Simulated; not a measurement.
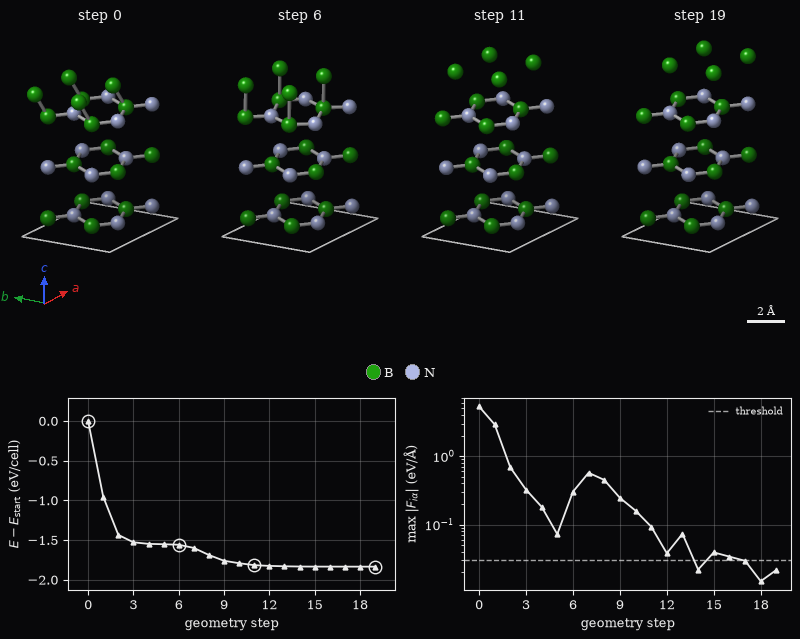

Frames of a constrained relaxation of a slab of composition B4N3 (cut from the P6_3/mmc phase), marked on the history of the run. Style: ball-and-stick. Shown: the 2 × 2 repeat of the cell, outlined in the plane, without the vacuum, from a free direction.

Case: B put at a bridge N-N site. The slab is the (0 0 1) face of BN with B on it. 2 atoms are held fixed.

Method: DFT PBE+D3(BJ), scalar-relativistic, plane waves, PAW.

Input file:
```yaml
crystal:
  lattice:
    - [2.506438148, 0.0, 0.0]
    - [-1.253219074, 2.1706391092, 0.0]
    - [0.0, 0.0, 25.616846055]
  atoms:
    - { symbol: B, position: [0.3333333333, 0.6666666667, 0.3318129008] }
    - { symbol: "N", position: [0.6666666667, 0.3333333333, 0.3318129008] }
    - { symbol: B, position: [0.6666666667, 0.3333333333, 0.4609631881] }
    - { symbol: "N", position: [0.3333333333, 0.6666666667, 0.4609631881] }
    - { symbol: B, position: [0.3333333333, 0.6666666667, 0.5901134754] }
    - { symbol: "N", position: [0.6666666667, 0.3333333333, 0.5901134754] }
    - { symbol: B, position: [0.1666666667, -0.1666666667, 0.6494494295], spin: 1.0 }
basis:
  ecutwfc: 420
kpoints:
  mp_grid: { grid: [12, 12, 1] }
hamiltonian:
  xc: pbe
  dispersion: d3bj
scf:
  occupations: { method: gaussian, width: 0.05 }
output:
  forces: true
  eigenvalues: true
  populations: true
  write_density: true
  write_potential: true
  elf: true
  volumetric_format: npy
magnetization:
  spin_polarized: true
relax:
  adjacent_minimum: "off"
  f_tol: 0.03
  max_steps: 70
  constraints: [{ sites: [0, 1] }]
efield:
  axis: 3
  dipole_correction: true
  ramp_width: 0.04
```

Launched with:
```bash
dft run input.yaml --threads 1 --pin off --max-ram 2560MiB --backend cpu --events-out ev --progress --plain --runs-dir out
```

**What happens along the run?**

After 19 geometry steps the energy has fallen by 1.834 eV per cell of the calculation. Largest force component: 5.3 eV/Å at the start, 0.022 eV/Å at the end. The atom that moves furthest is B7 (2.54 Å at 50° to the normal (+c side)). By element the largest moves are B 2.54 Å, N 0.23 Å. The cell stays as it was. Near-neighbour distances that change, for instance: N6–B7 1.970 → 3.983 Å, B5–B7 1.683 → 3.411 Å. Near contacts open: B5–B7 (1.68 → 3.41 Å). The program noted that the starting moments weren't kept. From step 0 to 6: B7 moves most (0.80 Å), energy −1.558 eV per cell of the calculation. From step 6 to 11: B7 moves most (0.97 Å), energy −0.257 eV per cell of the calculation. From step 11 to 19: B7 moves most (0.86 Å), energy −18.9 meV per cell of the calculation.

Limits of the set-up: the periodic images lie only 2.5 Å apart, so the values are limited by the cell's size.

Timing: the PBE+D3(BJ) relaxation behind this (7 atoms in its input) took 6.8 min on one thread of AMD EPYC 9R45 (Zen 5), with a peak memory of 0.58 GiB. The host was shared, and the program was a development build.
